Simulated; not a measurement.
Nudged elastic band, with input and output: Pt$_{6}$HS$_{12}$ (part 2 of 2)

The same run, continued: Pt$_{6}$HS$_{12}$ (defect cell, 19 atoms in the cell); DFT PBE+D3(BJ), scalar-relativistic, plane waves, PAW, no spin polarisation; cutoff 420 eV, 4×4×3 k-mesh, Gaussian smearing of 0.1 eV. The structure derives from an entry of the Crystallography Open Database. It belongs to a series of runs on one base structure; here: climbing-image band for the jump of H by 1.78 A.

Geometry of the input (Å; fractional positions):
```
0.0000  -6.2065  0.0000
5.3750  3.1032  0.0000
0.0000  0.0000  9.3245
Pt 0.6668  0.3451  -0.0077
Pt 0.6665  0.3220  0.5076
Pt 0.0016  0.0070  -0.0070
Pt 0.0013  -0.0053  0.5070
Pt 0.3320  0.6722  -0.0069
Pt 0.3317  0.6599  0.5069
S  0.3344  0.3398  0.1231
S  0.3346  0.3271  0.6349
S  0.6668  0.0003  0.1227
S  0.6664  -0.0131  0.6409
S  -0.0009  0.6723  0.1231
S  -0.0015  0.6591  0.6349
S  0.6666  0.6663  0.3775
S  0.6667  0.6802  0.8589
S  -0.0012  0.3270  0.3768
S  -0.0013  0.3400  0.8650
S  0.3342  0.9946  0.3769
S  0.3349  1.0079  0.8651
H  -0.3317  -0.1656  0.2498
```

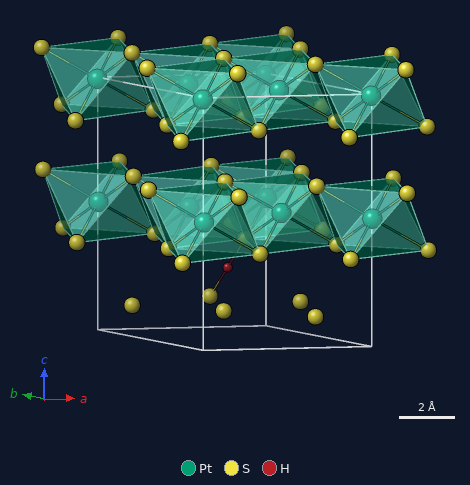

The input geometry (polyhedral view of the cell of the calculation, seen at an oblique angle; polyhedra are completed across the faces of the cell).

Output, continued:
```
  k-point 0: bands = ["-87.3239", "-87.3228", "-87.2390", "-87.1853", "-87.1828", "-87.1219", "-41.6133", "-41.6095", "-41.5482", "-41.5432", "-41.5084", "-41.4803", "-41.4578", "-41.4556", "-41.4409", "-41.4379", "-41.4320", "-41.4283", "-41.3851", "-41.3848", "-41.3674", "-41.3148", "-41.3116", "-41.2510", "-3.7275", "-2.8060", "-2.2003", "-1.4881", "-1.2017", "-1.1899", "-1.1295", "-1.1174", "-1.0908", "-1.0670", "-1.0186", "-0.0172", "3.7768", "5.0269", "5.0644", "5.2381", "5.3592", "5.3627", "5.5631", "5.5799", "5.5892", "5.6193", "5.6223", "5.7886", "5.9136", "5.9256", "6.0311", "6.0852", "6.0947", "6.4586", "7.0775", "7.5459", "7.5585", "7.5851", "7.7510", "7.7709", "7.8278", "7.8495", "7.8514", "7.9177", "8.2372", "8.2448", "8.4028", "8.4085", "8.5548", "8.5899", "8.7838", "8.7997", "8.8415", "9.6976", "9.7180", "9.7320", "9.9163", "9.9510", "9.9816", "10.0504", "10.3377", "10.3420", "10.4478", "10.6213", "10.6433", "10.6838", "10.9373", "10.9390", "10.9707", "12.3901", "12.5248", "12.6832", "12.7206", "12.7684", "13.5541", "13.6416", "14.3525", "14.5753", "14.5886", "14.6031", "14.7713", "14.7851", "15.4198", "16.6574", "16.7903", "17.3057", "17.5608", "18.2175", "19.0995", "19.1555"]
  k-point 1: bands = ["-87.3239", "-87.3228", "-87.2390", "-87.1853", "-87.1828", "-87.1219", "-41.6133", "-41.6095", "-41.5482", "-41.5432", "-41.5084", "-41.4803", "-41.4578", "-41.4556", "-41.4409", "-41.4379", "-41.4320", "-41.4283", "-41.3851", "-41.3848", "-41.3674", "-41.3148", "-41.3116", "-41.2510", "-3.6388", "-3.0760", "-2.0930", "-1.2031", "-1.1882", "-1.1382", "-1.1205", "-1.1184", "-1.1000", "-1.0601", "-1.0206", "-0.3826", "3.9672", "5.1061", "5.1708", "5.4198", "5.4239", "5.4772", "5.6044", "5.6075", "5.6313", "5.6569", "5.6573", "5.6593", "5.7517", "5.7751", "5.8631", "5.8788", "5.9406", "6.2160", "6.8327", "7.6230", "7.6321", "7.6540", "7.7628", "7.7896", "7.7992", "7.8629", "8.1944", "8.2022", "8.2439", "8.2487", "8.3954", "8.4018", "8.5467", "8.5875", "8.8353", "8.8673", "9.1054", "9.3501", "9.3787", "9.8164", "10.0026", "10.0470", "10.0656", "10.0873", "10.3323", "10.3823", "10.3850", "10.4488", "10.5044", "10.5328", "10.7896", "10.8000", "11.1525", "12.0059", "12.8974", "13.1423", "13.1771", "13.2358", "13.7811", "13.8692", "13.8939", "14.1114", "14.1317", "14.1435", "14.4688", "14.5014", "15.7111", "16.8409", "17.2823", "17.3395", "17.8681", "18.3239", "18.5118", "18.6542"]
  k-point 2: bands = ["-87.3239", "-87.3228", "-87.2390", "-87.1853", "-87.1828", "-87.1219", "-41.6136", "-41.6092", "-41.5476", "-41.5434", "-41.5088", "-41.4803", "-41.4575", "-41.4559", "-41.4412", "-41.4378", "-41.4310", "-41.4287", "-41.3851", "-41.3849", "-41.3676", "-41.3147", "-41.3117", "-41.2510", "-3.5222", "-2.6432", "-2.1484", "-1.6175", "-1.4699", "-1.3992", "-1.2563", "-1.1870", "-1.1473", "-0.9515", "-0.8935", "-0.1921", "3.7371", "4.7679", "4.9593", "5.0684", "5.3306", "5.3456", "5.4492", "5.5221", "5.6823", "5.7583", "5.7808", "5.9707", "6.0760", "6.1854", "6.4216", "6.7502", "6.7872", "6.8318", "7.0538", "7.0972", "7.1283", "7.2171", "7.4461", "7.7211", "7.8440", "7.8693", "7.9093", "8.0685", "8.0833", "8.1240", "8.6238", "8.7879", "8.8503", "8.9737", "8.9786", "9.1053", "9.1307", "9.2483", "9.3091", "9.4220", "9.5069", "9.6027", "9.7653", "9.8146", "9.9948", "10.1503", "10.2880", "10.5495", "10.6398", "10.7322", "10.7963", "11.3701", "11.7706", "12.0023", "12.7795", "12.9230", "13.3543", "13.4223", "13.6117", "13.6995", "13.7393", "13.9429", "14.0031", "14.1059", "14.2457", "14.5022", "16.2320", "17.0631", "17.1323", "17.7838", "18.1561", "18.2413", "18.2573", "18.3355"]
  k-point 25: bands = ["-87.3239", "-87.3228", "-87.2390", "-87.1853", "-87.1828", "-87.1219", "-41.6138", "-41.6089", "-41.5463", "-41.5444", "-41.5091", "-41.4803", "-41.4572", "-41.4562", "-41.4418", "-41.4362", "-41.4318", "-41.4286", "-41.3851", "-41.3849", "-41.3678", "-41.3145", "-41.3118", "-41.2510", "-3.1951", "-2.3872", "-2.2614", "-2.0294", "-1.6799", "-1.5121", "-1.2604", "-1.0795", "-1.0738", "-0.9283", "-0.7237", "-0.6755", "3.6973", "4.5334", "4.8018", "5.1444", "5.3525", "5.5433", "5.6586", "5.7431", "5.9158", "5.9717", "6.0404", "6.0992", "6.2458", "6.3237", "6.5449", "6.5720", "6.6394", "6.6673", "6.8746", "6.9697", "7.2087", "7.2817", "7.4837", "7.5909", "7.6342", "7.7865", "7.8481", "7.9624", "8.2758", "8.5420", "8.7644", "8.8864", "8.9277", "8.9625", "9.0614", "9.0997", "9.1373", "9.1472", "9.1891", "9.2457", "9.5087", "9.7313", "9.8473", "10.0399", "10.2557", "10.3343", "10.3719", "10.4081", "10.5346", "10.5786", "10.9943", "11.0931", "11.2929", "11.4501", "12.7755", "12.9807", "13.3723", "13.4350", "13.5211", "13.5861", "13.7837", "13.9577", "14.1052", "14.1282", "14.1455", "14.3897", "16.2101", "17.0039", "17.4010", "17.6518", "17.7817", "17.8645", "17.9316", "18.1013"]
this run last wrote the band of iteration 6 to [file]
--- NEB band (7 images, 6 band iterations, 228 SCF iterations) ---
  forward barrier  = 0.096458 eV
  backward barrier = 0.096458 eV
  lagrangian_above_aufbau_ev (what the smearing adds, to first order; not taken off the barriers): saddle image -0.018432 eV, end points -0.016620 and -0.016620 eV
  climbing image's point = of an order that was not read
  energies are F+E_penalty+E_count in eV, relative to image 0
  image     s (Å)  Δ vs image 0  max|band force component| (eV/Å)
      0    0.0000      0.000000                                 —
      1    0.3715      0.055145                          4.519e-2
  *   2    0.7429      0.096458                          1.371e-2
      3    1.0794      0.092386                          1.876e-2
      4    1.4160      0.095095                          9.581e-3
      5    1.7525      0.047748                          1.346e-2
      6    2.0890     -0.000000                                 —
  climbing-image geometry (image 2):
  cell:  # Å, volume = 311.0628 Å³
    - [0.0, -6.2064721004, 0.0]
    - [5.3749625069, 3.1032360502, 0.0]
    - [0.0, 0.0, 9.3245486798]
  atoms:
    - { symbol: Pt, position: [0.6696368242705388, 0.34148046631687035, -0.004795467248840504] }
    - { symbol: Pt, position: [0.6694888860356863, 0.33135973983134837, 0.5072725046372638] }
    - { symbol: Pt, position: [0.007834268495631588, 0.0005676742116279423, -0.006676230620163661] }
    - { symbol: Pt, position: [0.003585032481376757, -0.0012675902821417673, 0.5070104702440658] }
    - { symbol: Pt, position: [0.33135640575334113, 0.6623028844190215, -0.0065588153629673445] }
    - { symbol: Pt, position: [0.33532717298228093, 0.6645700922026098, 0.5070933124081404] }
    - { symbol: S, position: [0.3354904181226798, 0.3344696549233584, 0.12647254121283844] }
    - { symbol: S, position: [0.336294145410942, 0.33194821485264003, 0.6362961547610426] }
    - { symbol: S, position: [0.6697579544402859, -0.002002754387507876, 0.10993536914001309] }
    - { symbol: S, position: [0.6695511121852197, -0.0031037132355950293, 0.6365571634106274] }
    - { symbol: S, position: [0.0037332629921493776, 0.6686951954755677, 0.1264796201940592] }
    - { symbol: S, position: [0.002581111679563264, 0.6652186070714878, 0.6362948500750033] }
    - { symbol: S, position: [0.6694194262786759, 0.6652240123624561, 0.37706505006767654] }
    - { symbol: S, position: [0.6695395041510626, 0.6672610158193728, 0.8612817564474325] }
    - { symbol: S, position: [0.0031559117965473393, 0.33275670713173394, 0.37681353876537904] }
    - { symbol: S, position: [0.0023212564271803404, 0.33494752390933136, 0.8635429275728812] }
    - { symbol: S, position: [0.3356403754947066, 0.9989962168496735, 0.37686388801657994] }
    - { symbol: S, position: [0.3369780449089691, 1.0021859139864957, 0.863594864436876] }
    - { symbol: H, position: [-0.32929258104017006, -0.05002889969168346, 0.25491330794209366] }
```

The last band as extended XYZ (Å, eV, eV/Å):
```
19
Lattice="0.0000 -6.2065 0.0000 5.3750 3.1032 0.0000 0.0000 0.0000 9.3245" Properties=species:S:1:pos:R:3:forces:R:3 image=0 energy=-85991.80481
Pt    1.8548   -3.0678   -0.0719    0.0027   0.0045  -0.0181
Pt    1.7309   -3.1374    4.7336   -0.0077  -0.0059   0.0160
Pt    0.0378    0.0121   -0.0656    0.0041   0.0037  -0.0117
Pt   -0.0285   -0.0247    4.7272   -0.0063   0.0016   0.0129
Pt    3.6128    0.0255   -0.0644    0.0096  -0.0005  -0.0158
Pt    3.5468   -0.0110    4.7264   -0.0016  -0.0070   0.0175
S     1.8264   -1.0212    1.1482    0.0014   0.0008  -0.0046
S     1.7581   -1.0614    5.9205    0.0021  -0.0041  -0.0004
S     0.0019   -4.1377    1.1437    0.0069   0.0047  -0.0109
S    -0.0702   -4.1767    5.9757   -0.0011  -0.0062   0.0097
S     3.6134    2.0920    1.1481   -0.0024  -0.0021  -0.0048
S     3.5425    2.0544    5.9206   -0.0032   0.0012   0.0002
S     3.5814   -2.0695    3.5196   -0.0005  -0.0020   0.0027
S     3.6562   -2.0272    8.0092   -0.0061  -0.0017  -0.0034
S     1.7574    1.0218    3.5134    0.0030   0.0019   0.0068
S     1.8272    1.0631    8.0658   -0.0031  -0.0006   0.0025
S     5.3457    1.0123    3.5141    0.0104   0.0025  -0.0003
S     5.4175    1.0494    8.0663    0.0010  -0.0023   0.0002
H    -0.8901    1.5451    2.3296   -0.0093   0.0114   0.0013
19
Lattice="0.0000 -6.2065 0.0000 5.3750 3.1032 0.0000 0.0000 0.0000 9.3245" Properties=species:S:1:pos:R:3:forces:R:3 image=1 energy=-85991.74966
Pt    1.8435   -3.0827   -0.0624    0.0150   0.0040  -0.0140
Pt    1.7628   -3.1287    4.7334   -0.0006   0.0001  -0.0012
Pt    0.0129   -0.0204   -0.0676    0.0201   0.0162  -0.0042
Pt   -0.0139   -0.0246    4.7307    0.0049   0.0006   0.0062
Pt    3.5806    0.0071   -0.0680    0.0221   0.0051   0.0012
Pt    3.5625   -0.0131    4.7311    0.0076   0.0045  -0.0016
S     1.8084   -1.0354    1.1607    0.0148   0.0073  -0.0124
S     1.7762   -1.0597    5.9283    0.0079  -0.0016  -0.0046
S    -0.0085   -4.1525    1.0790   -0.0068  -0.0003   0.0695
S    -0.0446   -4.1726    5.9573   -0.0069  -0.0016   0.0160
S     3.5989    2.0691    1.1608    0.0130   0.0137  -0.0134
S     3.5616    2.0552    5.9282    0.0005   0.0030  -0.0038
S     3.5975   -2.0699    3.5069    0.0022   0.0064   0.0083
S     3.6189   -2.0578    8.0091    0.0332   0.0194  -0.0119
S     1.7769    1.0204    3.5187    0.0060   0.0020   0.0043
S     1.8071    1.0423    8.0596    0.0148   0.0106   0.0021
S     5.3630    1.0156    3.5190    0.0043  -0.0032   0.0016
S     5.3978    1.0298    8.0594    0.0151   0.0072   0.0037
H    -0.5870    1.7190    2.3760   -0.1674  -0.0933  -0.0457
19
Lattice="0.0000 -6.2065 0.0000 5.3750 3.1032 0.0000 0.0000 0.0000 9.3245" Properties=species:S:1:pos:R:3:forces:R:3 image=2 energy=-85991.70835
Pt    1.8354   -3.0964   -0.0447   -0.0039  -0.0048  -0.0049
Pt    1.7810   -3.1269    4.7301   -0.0054   0.0026   0.0013
Pt    0.0031   -0.0469   -0.0623    0.0031  -0.0024   0.0019
Pt   -0.0068   -0.0262    4.7276   -0.0014   0.0014   0.0037
Pt    3.5599   -0.0013   -0.0612    0.0037  -0.0026  -0.0014
Pt    3.5720   -0.0189    4.7284    0.0032   0.0020  -0.0053
S     1.7978   -1.0443    1.1793   -0.0020   0.0026  -0.0004
S     1.7842   -1.0571    5.9332    0.0032  -0.0025  -0.0020
S    -0.0108   -4.1630    1.0251    0.0039   0.0087  -0.0076
S    -0.0167   -4.1652    5.9356   -0.0032   0.0016   0.0049
S     3.5942    2.0519    1.1794   -0.0018   0.0001  -0.0009
S     3.5755    2.0483    5.9332   -0.0034  -0.0035  -0.0016
S     3.5756   -2.0904    3.5160   -0.0007   0.0009  -0.0003
S     3.5865   -2.0848    8.0311    0.0059   0.0038  -0.0019
S     1.7886    1.0130    3.5136    0.0063  -0.0020   0.0032
S     1.8003    1.0250    8.0521   -0.0017   0.0020   0.0006
S     5.3696    1.0170    3.5141    0.0018  -0.0091  -0.0019
S     5.3867    1.0186    8.0526   -0.0004   0.0003  -0.0008
H    -0.2689    1.8885    2.3770   -0.0071   0.0009   0.0134
19
Lattice="0.0000 -6.2065 0.0000 5.3750 3.1032 0.0000 0.0000 0.0000 9.3245" Properties=species:S:1:pos:R:3:forces:R:3 image=3 energy=-85991.71242
Pt    1.8206   -3.1111   -0.0531   -0.0007   0.0046  -0.0066
Pt    1.7919   -3.1293    4.7259    0.0018   0.0013  -0.0014
Pt   -0.0024   -0.0615   -0.0527    0.0013  -0.0114  -0.0023
Pt   -0.0017   -0.0291    4.7258    0.0023   0.0001  -0.0002
Pt    3.5478   -0.0068   -0.0507   -0.0001   0.0067   0.0016
Pt    3.5808   -0.0268    4.7262    0.0008   0.0026  -0.0003
S     1.7884   -1.0601    1.1852   -0.0023  -0.0040  -0.0018
S     1.7899   -1.0615    5.9319    0.0030   0.0002   0.0011
S    -0.0005   -4.1640    1.0118    0.0017   0.0008   0.0187
S    -0.0005   -4.1658    5.9303    0.0011   0.0062   0.0053
S     3.5802    2.0441    1.1852    0.0027  -0.0008  -0.0018
S     3.5818    2.0416    5.9319   -0.0012  -0.0011   0.0011
S     3.5763   -2.0988    3.5114   -0.0026   0.0007   0.0013
S     3.5764   -2.0961    8.0475    0.0050   0.0037   0.0010
S     1.7957    1.0041    3.5122    0.0018  -0.0012   0.0002
S     1.7931    1.0061    8.0454   -0.0018   0.0023  -0.0033
S     5.3732    1.0141    3.5118   -0.0021  -0.0056  -0.0002
S     5.3713    1.0135    8.0479    0.0003  -0.0073  -0.0037
H     0.0373    2.0283    2.3862   -0.0111   0.0023  -0.0089
19
Lattice="0.0000 -6.2065 0.0000 5.3750 3.1032 0.0000 0.0000 0.0000 9.3245" Properties=species:S:1:pos:R:3:forces:R:3 image=4 energy=-85991.70972
Pt    1.8089   -3.1025   -0.0626   -0.0052   0.0023  -0.0055
Pt    1.8016   -3.1219    4.7290   -0.0015   0.0005  -0.0026
Pt   -0.0075   -0.0418   -0.0634   -0.0030   0.0011  -0.0005
Pt    0.0050   -0.0270    4.7282   -0.0001   0.0007   0.0027
Pt    3.5344    0.0103   -0.0470   -0.0049   0.0059  -0.0003
Pt    3.5938   -0.0247    4.7307   -0.0005   0.0016  -0.0010
S     1.7766   -1.0475    1.1765   -0.0013  -0.0019  -0.0022
S     1.7986   -1.0545    5.9324    0.0008  -0.0003   0.0012
S     0.0086   -4.1606    1.0332    0.0029  -0.0020   0.0120
S     0.0182   -4.1671    5.9387    0.0014   0.0026   0.0022
S     3.5724    2.0618    1.1764   -0.0016   0.0004  -0.0019
S     3.5889    2.0449    5.9323   -0.0028   0.0006   0.0016
S     3.5850   -2.0899    3.5148   -0.0011   0.0006   0.0001
S     3.5706   -2.0744    8.0535    0.0002   0.0045   0.0034
S     1.7935    1.0153    3.5154    0.0007  -0.0014   0.0024
S     1.7800    1.0237    8.0267   -0.0051   0.0014  -0.0029
S     5.3784    1.0153    3.5148   -0.0018   0.0008  -0.0002
S     5.3583    1.0210    8.0538   -0.0052  -0.0014   0.0016
H     0.3270    1.8608    2.3768    0.0283  -0.0161  -0.0101
19
Lattice="0.0000 -6.2065 0.0000 5.3750 3.1032 0.0000 0.0000 0.0000 9.3245" Properties=species:S:1:pos:R:3:forces:R:3 image=5 energy=-85991.75706
Pt    1.7898   -3.0938   -0.0683   -0.0215   0.0054  -0.0023
Pt    1.8125   -3.1171    4.7316   -0.0041   0.0026   0.0002
Pt   -0.0168   -0.0168   -0.0680   -0.0170   0.0166  -0.0052
Pt    0.0142   -0.0253    4.7312   -0.0036   0.0002   0.0044
Pt    3.5277    0.0231   -0.0638   -0.0128   0.0070  -0.0135
Pt    3.6134   -0.0269    4.7348    0.0033  -0.0021   0.0013
S     1.7728   -1.0313    1.1591   -0.0102   0.0098  -0.0119
S     1.8133   -1.0490    5.9285    0.0009   0.0031  -0.0023
S     0.0079   -4.1514    1.0853   -0.0161   0.0096   0.0248
S     0.0454   -4.1736    5.9593    0.0091  -0.0023   0.0155
S     3.5631    2.0700    1.1591   -0.0130   0.0038  -0.0117
S     3.5988    2.0431    5.9285   -0.0044  -0.0014  -0.0018
S     3.5985   -2.0834    3.5193   -0.0029   0.0037   0.0031
S     3.5642   -2.0580    8.0599   -0.0134   0.0106   0.0055
S     1.7806    1.0313    3.5105   -0.0213   0.0138  -0.0069
S     1.7503    1.0491    8.0077   -0.0297   0.0169  -0.0123
S     5.3870    1.0142    3.5194   -0.0038  -0.0005   0.0020
S     5.3482    1.0321    8.0600   -0.0162   0.0046   0.0048
H     0.6138    1.7049    2.3659    0.1767  -0.1012   0.0064
19
Lattice="0.0000 -6.2065 0.0000 5.3750 3.1032 0.0000 0.0000 0.0000 9.3245" Properties=species:S:1:pos:R:3:forces:R:3 image=6 energy=-85991.80481
Pt    1.7621   -3.0777   -0.0644   -0.0096  -0.0005  -0.0158
Pt    1.8281   -3.1142    4.7264    0.0016  -0.0070   0.0175
Pt   -0.0378    0.0121   -0.0656   -0.0041   0.0037  -0.0117
Pt    0.0285   -0.0247    4.7272    0.0063   0.0016   0.0129
Pt    3.5202    0.0354   -0.0719   -0.0027   0.0045  -0.0181
Pt    3.6440   -0.0342    4.7336    0.0077  -0.0059   0.0160
S     1.7615   -1.0112    1.1481    0.0024  -0.0021  -0.0048
S     1.8325   -1.0489    5.9206    0.0032   0.0012   0.0002
S    -0.0019   -4.1377    1.1437   -0.0069   0.0047  -0.0109
S     0.0702   -4.1767    5.9757    0.0011  -0.0062   0.0097
S     3.5486    2.0820    1.1482   -0.0014   0.0008  -0.0046
S     3.6168    2.0418    5.9205   -0.0021  -0.0041  -0.0004
S     3.6176   -2.0814    3.5134   -0.0030   0.0019   0.0068
S     3.5477   -2.0401    8.0658    0.0031  -0.0006   0.0025
S     1.7935    1.0337    3.5196    0.0005  -0.0020   0.0027
S     1.7188    1.0761    8.0092    0.0061  -0.0017  -0.0034
S     5.4042    1.0123    3.5141   -0.0104   0.0025  -0.0003
S     5.3324    1.0494    8.0663   -0.0010  -0.0023   0.0002
H     0.8901    1.5451    2.3296    0.0093   0.0114   0.0013
```

Summary:

| quantity | value |
| --- | --- |
| outcome | converged |
| highest image above the start | 0.097 eV |
| highest image above the end | 0.097 eV |
| electrons treated | 181 |
| hardware | 4 threads of Arm Neoverse V1, 24 GiB of memory available, shared host |
| wall time | 18 min (CPU time 48 min) |
| peak memory | 3.7 GiB |

Spin–orbit coupling is left out, which matters for Pt. The cell holds an odd number of electrons but the run has no spin polarisation. Whether the highest image is a saddle point, and of what order, was not checked.
